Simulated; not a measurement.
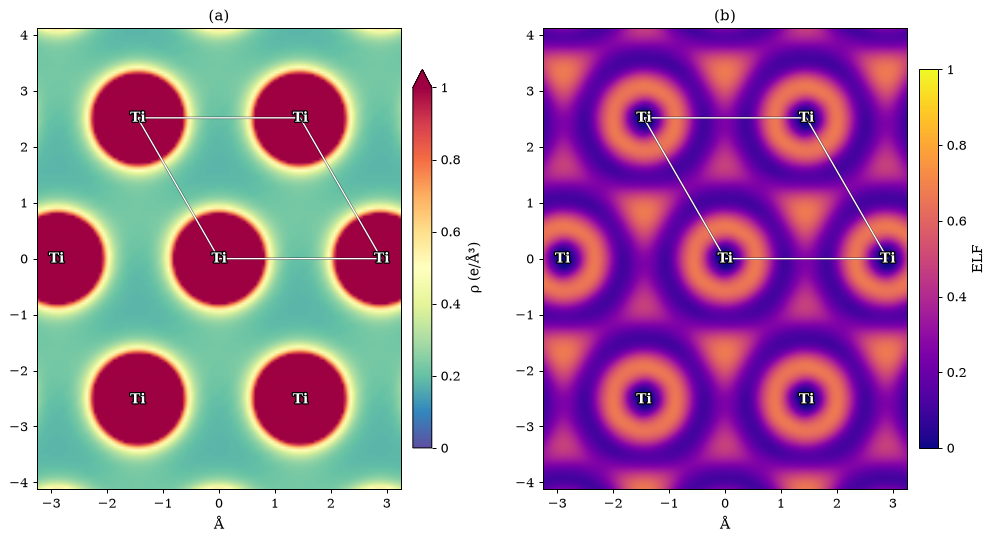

Ti. (a) valence electron density; (b) electron localisation function on the (001) plane of the conventional cell.

Space group R-3m; not relaxed (largest force 1.5 eV/Å); computed pressure about 4 GPa in this cell; computed without spin polarisation.

Method: DFT r2SCAN, scalar-relativistic, plane waves, PAW.

The density is the valence pseudo-density of a PAW calculation; it isn't the true density close to the nuclei.

Question: Describe what can be read from this map.

Answer: The plane passes through Ti nuclei. Ti–Ti (2.91 Å): the density is about 0.2 e/Å³ at the midpoint; the ELF is about 0.25 at the midpoint: no shared electron pair shows on this line. Between the atoms the lowest density in this plane is 0.18 e/Å³. The features right at Ti lie inside the PAW spheres, where the map follows smoothed inner orbitals and isn't to be read closely.

Cost: the r2SCAN single point behind this (2 atoms in its input) took 24 s on 2 threads of Intel Xeon 6975P-C (Granite Rapids), with a peak memory of 1.1 GiB. The host was shared, so the time is rough. The program was a development build.
